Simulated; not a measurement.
## Energy of ZrSe2 along a strain of the cell

System: ZrSe2 (P-3m1, 3 atoms in the cell).
Method: DFT PBE+D3(BJ), scalar-relativistic, plane waves, PAW, PAW set soft_1, no spin polarisation.

The 7 runs differ only in the geometry, by a strain of the cell at fixed fractional positions. Against run 4, the strain is εzz = η. The structure derives from an entry of the Crystallography Open Database.

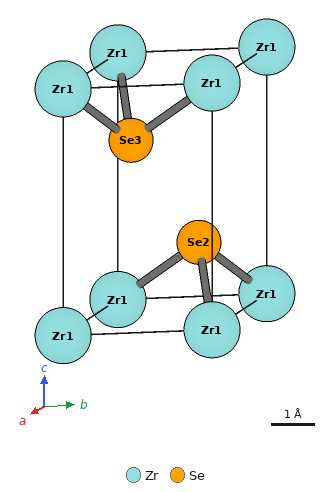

Figure 1. The structure of run 4 (ball-and-stick view of the cell of the calculation, seen slightly off an axis; atoms are numbered from 1 in the order of the input).

### Input of run 4
```yaml
crystal:
  lattice:
    - [3.5617, 0.0, 0.0]
    - [-1.78085, 3.0845226807, 0.0]
    - [0.0, 0.0, 6.0352753957]
  atoms:
    - { symbol: Zr, position: [0.0, 0.0, 0.0] }
    - { symbol: Se, position: [0.3333333333, 0.6666666667, 0.2648050718] }
    - { symbol: Se, position: [0.6666666667, 0.3333333333, 0.7351949282] }
basis:
  ecutwfc: 420
kpoints:
  mp_grid: { grid: [12, 12, 8] }
hamiltonian:
  xc: pbe
  pseudopotentials: { kind: paw, paw: { folder: soft_1 } }
  dispersion: d3bj
scf:
  occupations: { method: gaussian, width: 0.15 }
output:
  forces: true
  stress: true
  eigenvalues: true
```

Command:
```bash
dft run input.yaml --threads 1 --pin off --max-ram 2048MiB --backend cpu --events-out ev --progress --plain --runs-dir out
```

Run 5 differs from it as follows:
```diff
-    - [0.0, 0.0, 6.0352753957]
+    - [0.0, 0.0, 6.325]
```

### Results, with one run withheld

```csv
run,strain parameter η (%),"free energy per atom, from the lowest run given (meV)",pressure (GPa)
1,−14.3999,444.20,34.86
2,−9.5998,221.49,24.54
3,−4.7997,77.78,16.30
4,0.0000,0.00,9.69
5,4.8005,?,?
6,9.6006,2.06,−0.07
7,14.4007,66.95,−3.58
```

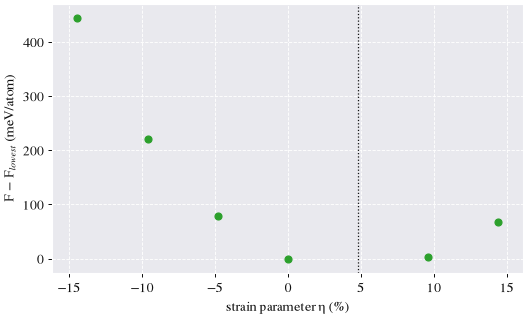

Figure 2. Free energy per atom of the runs given; the dotted line marks run 5.

What should run 5 give?

A cubic polynomial in the coordinate, fitted to the 6 runs given, misses them by at most 1.14 meV per atom. With x = η + 0.7997, it reads F = 7.889 − 12.113 x + 1.2697 x² − 0.014412 x³ (meV per atom). At run 5 it gives −22.66 meV per atom, and the run itself gives −22.54. The fit has its minimum at η = 4.4373 %.

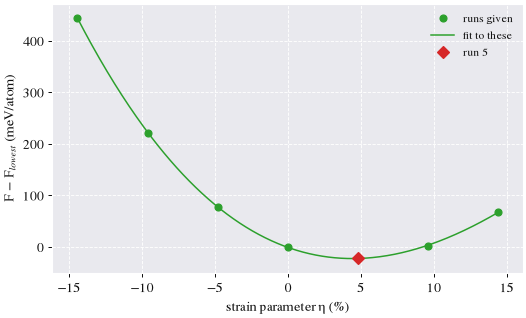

Figure 3. The fit and the withheld run.

### Output, shortened to warnings, some set-up lines, iterations and results (run 5)
```
Basis set: ecut = 420 eV, 1323 PW (Γ), exchange–correlation on 48×48×90 points (8 copies of the dense FFT grid, shifted against one another)
Symmetry: 12 space group operations
k-points: 131 of 1152
Initial density: superposition of atomic densities (chi_scale 0.1, normalization cell, long waves kept (reshape's long-wave potential 0.11 eV rms))
[...]
SCF iter   1: F=—  HF=-15132.072771 eV  |F-HF|=—  |Δ(HF+E_count)|=         —  Δρ=1.09e-1  dr2=3.72e1  ethr=3.10e-3  ⟨swp⟩=5.8  Hψ=15038  notcnv=0
SCF iter   2: F=—  HF=-15128.965992 eV  |F-HF|=—  |Δ(HF+E_count)|=    3.11e0  Δρ=6.46e-2  dr2=1.07e1  ethr=3.10e-3  ⟨swp⟩=4.0  Hψ=9639  notcnv=0  defer=33
SCF iter   3: F=—  HF=-15127.173872 eV  |F-HF|=—  |Δ(HF+E_count)|=    1.79e0  Δρ=1.67e-2  dr2=3.96e-1  ethr=3.10e-3  ⟨swp⟩=4.2  Hψ=7901  notcnv=0  defer=90
SCF iter   4: F=—  HF=-15127.123414 eV  |F-HF|=—  |Δ(HF+E_count)|=   5.05e-2  Δρ=5.18e-3  dr2=2.71e-2  ethr=9.01e-4  ⟨swp⟩=2.0  Hψ=4868  notcnv=0  defer=103
SCF iter   5: F=—  HF=-15127.121783 eV  |F-HF|=—  |Δ(HF+E_count)|=   1.63e-3  Δρ=1.11e-3  dr2=2.11e-3  ethr=6.16e-5  ⟨swp⟩=2.0  Hψ=4432  notcnv=0  defer=103
SCF iter   6: F=—  HF=-15127.121920 eV  |F-HF|=—  |Δ(HF+E_count)|=   1.37e-4  Δρ=5.18e-4  dr2=4.69e-4  ethr=4.79e-6  ⟨swp⟩=3.0  Hψ=6242  notcnv=0  defer=103
SCF iter   7: F=—  HF=-15127.121863 eV  |F-HF|=—  |Δ(HF+E_count)|=   5.71e-5  Δρ=1.51e-4  dr2=1.48e-5  ethr=1.07e-6  ⟨swp⟩=2.0  Hψ=6147  notcnv=0  defer=103
SCF iter   8: F=—  HF=-15127.121867 eV  |F-HF|=—  |Δ(HF+E_count)|=   4.51e-6  Δρ=3.21e-5  dr2=7.76e-7  ethr=3.36e-8  ⟨swp⟩=2.0  Hψ=6303  notcnv=0  defer=101
SCF iter   9: F=-15127.121869 eV  HF=-15127.121869 eV  |F-HF|=8.23e-8  |Δ(HF+E_count)|=   1.17e-6  Δρ=7.68e-6  dr2=4.95e-8  ethr=2.27e-10  ⟨swp⟩=10.3  Hψ=18114  notcnv=0
SCF 1 converged in 9 iterations: F = -15127.121869 eV  dr2 = 4.95e-8
SCF converged after 9 iterations
Free energy (F): -15127.121869 eV
Harris-Foulkes:  -15127.121869 eV  (|F-HF|=8.23e-8)
Internal energy: -15127.115572 eV  (E = F + TS)
E sigma→0 (E₀):  -15127.118720 eV
Entropy (-TS):   -0.006297 eV (-2.099 meV/atom)
Fermi energy:    10.017178 eV
--- Per-component energies (eV) ---
  E_band       = -845.347279
  E_kinetic    = 541.547169
  E_local      = -5942.122375  (includes V_loc(G=0)·N_el)
  E_nonlocal   = -635.672155
  E_hartree    = 3013.822424
  E_xc         = -327.545380
  E_vxc        = -367.029320  (∫ρ·V_xc dr)
  E_paw        = -7223.464714  (= ΣΔE_a)
  E_vpaw       = -469.716709  (= ΣTr[D̂ρ^β])
  E_aug_tail   = -0.000801  (compensation charges beyond the density's cutoff)
  E_ewald      = -4552.402670
  E_disp       = -1.277070  (pairwise vdW)
  E_smearing   = -0.006297  (= −TS)
  E_closure    = -0.000000  (closes the sum)
  Σ components = -15127.121869   (vs F -15127.121869, Δ=0.00e0)
--- Forces (eV/Å), atoms counted from 1 ---
  atom   1  Zr    -0.00000000    -0.00000000     0.00000000
  atom   2  Se     0.00000000    -0.00000000     0.15086213
  atom   3  Se    -0.00000000     0.00000000    -0.15086213
  max |Σ_I F_I| component: 7.89e-31 eV/Å
--- Stress (GPa, compression-positive) ---
        6.637726       0.000000      -0.000000
        0.000000       6.637726       0.000000
       -0.000000       0.000000      -0.349658
  P = ⅓ Tr σ = 4.3086 GPa (43.086 kbar)
```

Run times: 7 timed runs behind this (PBE+D3(BJ) single point; inputs of 3 atoms) took 8.1 to 9.9 s of wall time each (median 9 s), on one thread of Intel Xeon Platinum 8488C (Sapphire Rapids). The hosts were shared, and the program was a development build.
